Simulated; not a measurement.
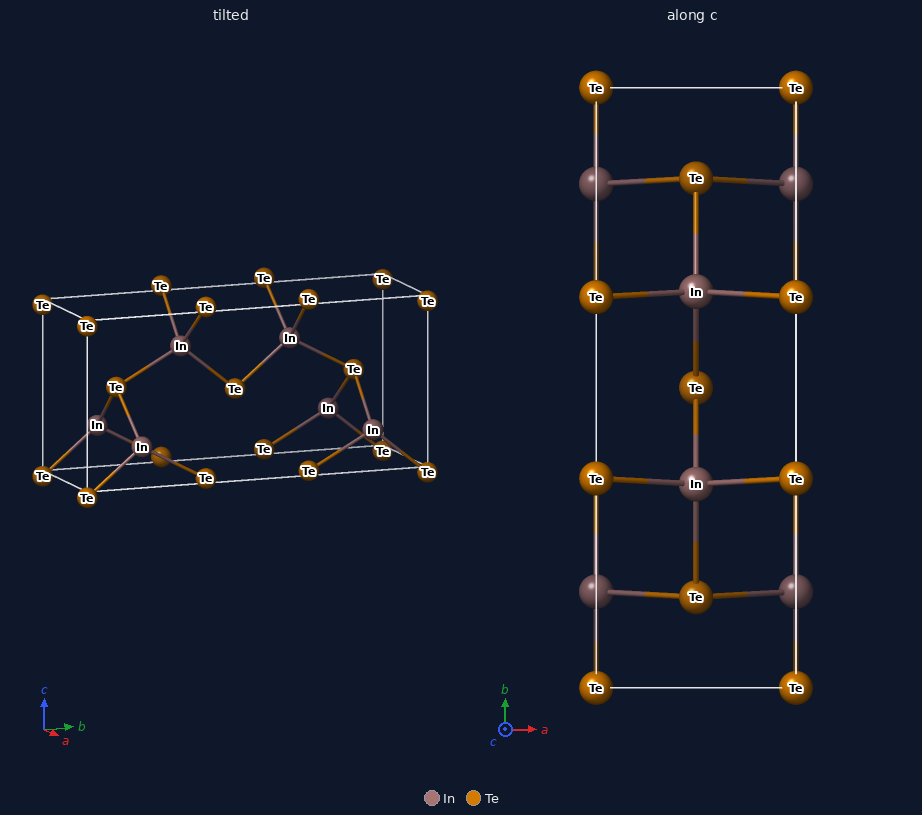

Drawn in the ball-and-stick manner and seen slightly off an axis and along the c axis. The parallelepiped is the conventional unit cell. Cell: a = 4.46 Å, b = 13.40 Å, c = 6.40 Å, α = 90.00°, β = 90.00°, γ = 90.00°.

Its origin is a structure listed in the Materials Project. Earlier steps of the study may have refined or changed the cell and positions. A calculation with the program used it as input.

Question: What structure is drawn here?

Answer: The material is In2Te3. The structure has Imm2 (No. 44) symmetry and a body-centred orthorhombic lattice. Atoms per cell: 10 (4 In, 6 Te). Each In atom has four Te in a tetrahedral arrangement at about 2.8 to 2.9 Å around it. Te takes two kinds of site: 4d with three In in a trigonal pyramidal arrangement at about 2.9 Å; 2a with two In in a bent arrangement at about 2.8 Å. The bonds build a three-dimensional framework.

Electronic-structure method: unnamed code, DFT PBE, scalar-relativistic, plane waves, PAW. Parameters: 420 eV cutoff, k-points about 0.17 Å⁻¹ apart, Gaussian smearing of 0.01 eV, no spin polarisation.

Question: How large a gap does the method give, if there is one?

Answer: A semiconductor at this level, with a gap of 0.11 eV, indirect.

Question: What net charge does each kind of atom have (Bader)?

Answer: In +0.71 e; Te -0.48 e.

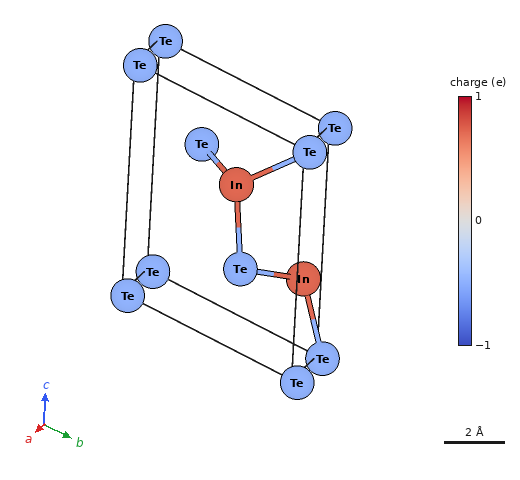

The atoms coloured by those charges. The run's cell of 5 atoms is drawn in a reduced setting, so axes and origin can differ from the first picture.

Question: Can this geometry be taken as optimised?

Answer: Yes. All forces vanish to within 0.01 eV/Å. The pressure is 0.0 GPa, close to zero.

Time and hardware: the PBE single point behind this (5 atoms in its input) took 11 min (wall time) on one thread (processor not recorded). The program was a development build.
